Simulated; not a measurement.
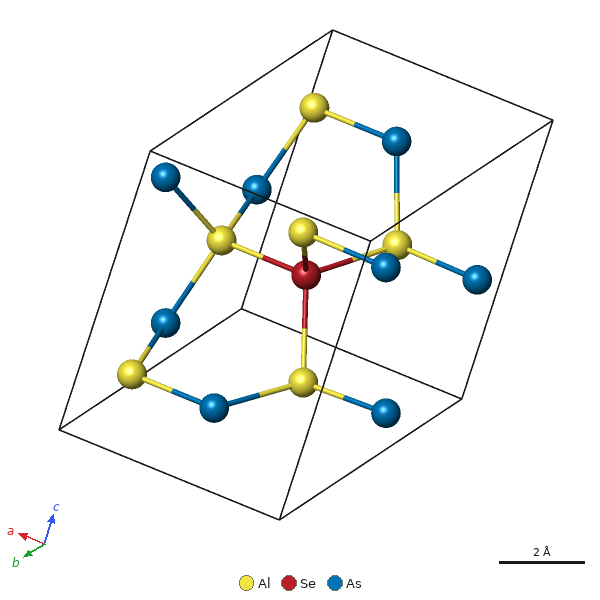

A ball-and-stick picture of a crystal structure, seen from a general direction. The edges of the supercell are marked. The host is AlAs, in a cell of 12 sites, and the cell carries a charge of -1.

Question: Which defect is modelled here, and what are its neighbours?

Answer: Selenium on an arsenic site (a substitutional impurity). It is bonded to four Al in a tetrahedral arrangement at about 2.6 Å.

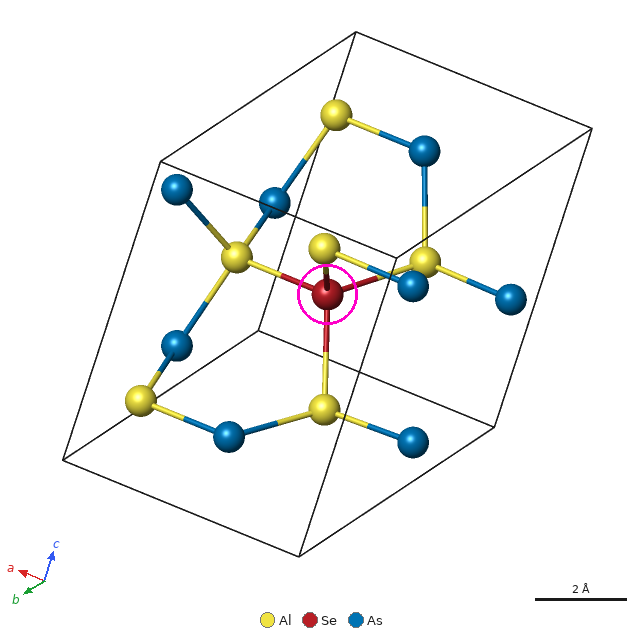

The same cell with a ring at the defect's site.

The atoms were relaxed in the host's cell with DFT PBE, scalar-relativistic, plane waves, PAW.

Run time: the PBE relaxation behind this (12 atoms in its input) took 13 s (wall time) on 4 threads of Arm Neoverse N1, with a peak memory of 0.69 GiB. The machine was shared, and the program was a development build.
